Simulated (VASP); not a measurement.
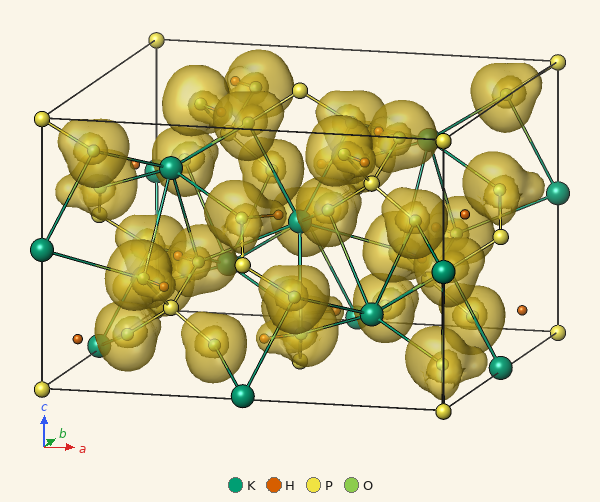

Figure. KPH2O4. Isosurface of the ELF at 0.75 (yellow), seen slightly off an axis. Core shells and regions of very low density are left out. Sticks mark near contacts.

Space group Fdd2; computed pressure about 2 GPa in this cell.

Method: Kohn-Sham DFT of a periodic cell, PBE, VASP PAW PBE potentials, recommended in VASP 6.6.1.

Question: Where are the electrons localised?

Answer: The surface consists of 16 regions on O in which the atom's valence shell and bonds are merged and 16 joined regions spread over several atoms (H, O), in which their bonds and any lone pairs are merged, counted in one cell of 64 atoms. Any copies at cell faces, edges or corners count once. Profiles from the grid: O–H (1.06 Å): the ELF climbs to about 0.95 towards the hydrogen, as it does in any bond to H: a covalent bond by its length. P–O (1.53 Å): the ELF peaks at about 0.85 between the atoms (a polar covalent bond).

Question: Metal or insulator at this level of theory?

Answer: It is gapped, with a Kohn–Sham gap of 5.7 eV on the k-point mesh, an upper bound to the gap of this method.

The PBE single point behind this (16 atoms in its input) needed 7 min on one MPI rank of AMD EPYC 9R45 (Zen 5). Command: `mpirun -np 1 vasp_std > vasp.out`. The host was shared with other jobs, which can slow a run.
